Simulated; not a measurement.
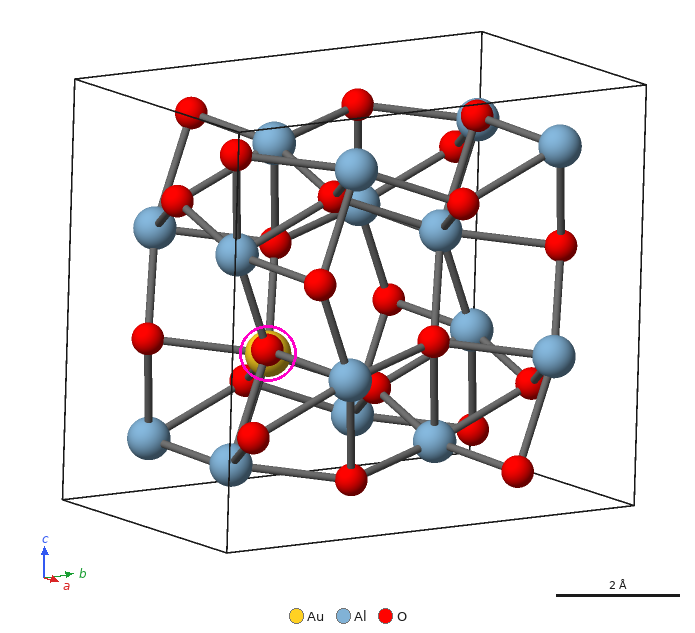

Figure: ball-and-stick view slightly off an axis. One simulation cell is framed, with atoms on its boundary repeated.

The composition is Al15AuO24.

### Describe the coordination of Al.

Each Al has six O in a distorted octahedral arrangement at about 1.9 to 2.0 Å. Some metal-metal contacts may not be counted.

### How far does the bonding extend?

The bonds build a three-dimensional framework.

The model was built from a structure as deposited in the Crystallography Open Database, repeated into a supercell with a point defect put in. Earlier steps of the study may have refined or changed the cell and positions. It went into a calculation with the program.

At this level of theory the cell isn't at rest (compressed, at 20 GPa and force components up to 7.2 eV/Å), so its distances can differ from those at equilibrium, the more so the softer the solid.

The run behind this (40 atoms in its input) took 40 s (wall time) on one thread of Intel Xeon 6975P-C (Granite Rapids). The host was shared, and the program was a development build.
